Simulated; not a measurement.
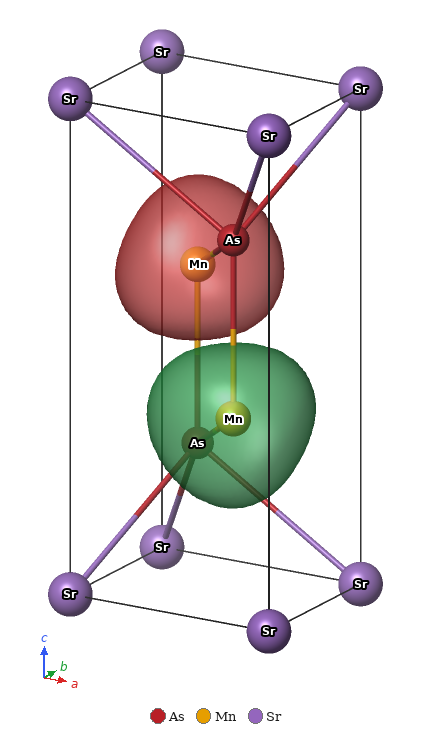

The picture shows: SrMn2As2. Isosurfaces of the spin density at +0.06 (green) and −0.06 e/Å³ (red), seen slightly off an axis. Sticks mark near contacts.

Space group P-3m1; a structure from a database of computed crystals, not necessarily the ambient phase; started from the SrMn2As2 prototype, which need not be the ambient phase; not relaxed (largest force 0.5 eV/Å); computed pressure about −2 GPa in this cell; spin-polarised.

The calculation used DFT r2SCAN, scalar-relativistic, plane waves, PAW.

Core electrons are frozen (PAW), and the valence fields are smoothed inside the atomic spheres.

> Where is the spin, and how is it ordered?

The spin density sits on Mn: +4.2 μB and −4.2 μB in one cell of 5 atoms: antiferromagnetic in this solution, which needn't be the ground state, with every nearest magnetic neighbour opposed. The cell of the calculation (5 atoms) carries 0.0 μB of net spin moment.

Timing: the r2SCAN single point behind this (5 atoms in its input) took 50 s of wall time on 4 threads of Arm Neoverse V1, with a peak memory of 0.9 GiB. The host was shared, so the time is rough. The program was a development build.
